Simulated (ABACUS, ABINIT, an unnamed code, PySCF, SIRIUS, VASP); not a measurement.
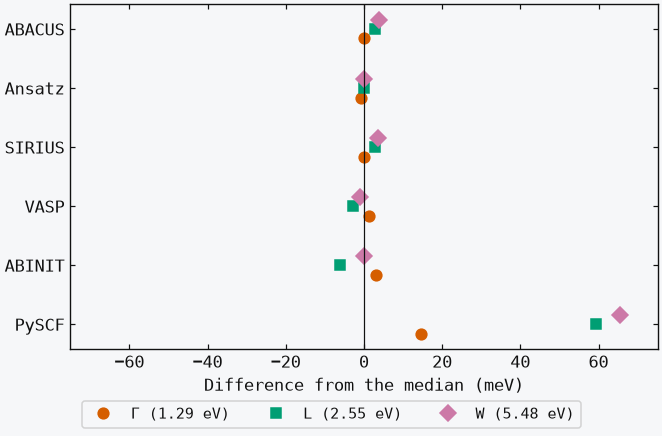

Lowest conduction level at each named k point, counted from the valence-band top at Γ, for zincblende ZnSe, space group F-43m (No. 216), 2 atoms in the primitive cell; cubic a = 5.668 Å. Six programs ran PBE (no spin polarisation, no spin-orbit coupling) on the same cell and 8×8×8 k mesh. The plot shows each result less the median of the plane-wave runs, which the legend gives.

### How well do the programs agree?

The plane-wave programs (unnamed code, ABACUS, ABINIT, SIRIUS and VASP) agree within 9 meV at these points; their potentials differ as well, also in the shells treated as valence. PySCF departs by up to +65 meV (at W).

| program | kind | valence electrons | Γ (eV) | L (eV) | W (eV) |
| --- | --- | --- | --- | --- | --- |
| PySCF | local basis | 18 | 1.304 | 2.605 | 5.548 |
| ABINIT | plane waves | 18 | 1.293 | 2.540 | 5.483 |
| VASP | plane waves | 18 | 1.291 | 2.543 | 5.482 |
| SIRIUS | plane waves | 36 | 1.289 | 2.548 | 5.486 |
| unnamed code | plane waves | 28 | 1.289 | 2.546 | 5.483 |
| ABACUS | plane waves | 36 | 1.289 | 2.548 | 5.486 |

Settings. DZVP-MOLOPT-SR/GTH-PBE (potentials made for PBE), 8×8×8 k mesh in the self-consistent step, Fermi-Dirac smearing of 0.05 eV (PySCF). JTH PAW PBE v2.0, 599 eV cutoff, Fermi-Dirac smearing of 0.05 eV (ABINIT). VASP PAW PBE potentials, release 64 (Se, Zn), 520 eV cutoff, Fermi-Dirac smearing of 0.05 eV (VASP 6.6.1). PseudoDojo 0.4.1 PBE standard (scalar relativistic), 1177 eV cutoff, Fermi-Dirac smearing of 0.05 eV (SIRIUS). Unnamed-code PAW, 420 eV cutoff, Fermi-Dirac smearing of 0.05 eV (unnamed code). PseudoDojo NC SR 0.4.1 PBE standard, 1184 eV cutoff, Fermi-Dirac smearing of 0.05 eV (ABACUS 3.10.1).

Spin-orbit coupling is left out, which matters for Se. LDA, GGA and most meta-GGA functionals understate gaps. PySCF: the basis of atomic orbitals isn't converged, which shifts gaps and empty levels.

Cost of the runs:

- unnamed code: 3.5 s of wall time on 1 thread of an Intel Xeon at 2.3 GHz, started by `dft run input.yaml --threads 1 --pin off --max-ram 3584MiB --backend cpu --events-out ev --progress --plain --runs-dir out`.
- ABACUS: on 4 cores (one MPI rank each) of an Intel Xeon 6975P-C (Granite Rapids), started by `OMP_NUM_THREADS=1 mpirun -np 4 abacus > log`.
- ABINIT: on 1 thread of an Arm Neoverse N1, started by `abinit run.abi > log 2>&1`.
- SIRIUS: on 1 thread of an Arm Neoverse V1.
- VASP: on 1 core of an AMD EPYC 9R45 (Zen 5), started by `mpirun -np 1 vasp_std > vasp.out`.
- PySCF: on 4 threads of an Arm Neoverse V2, started by `OMP_NUM_THREADS=4 python -u run.py > log`.

Each run was timed once on a host shared with other jobs, which can slow it. A run may also have computed things that aren't shown. The unnamed code was a development build.
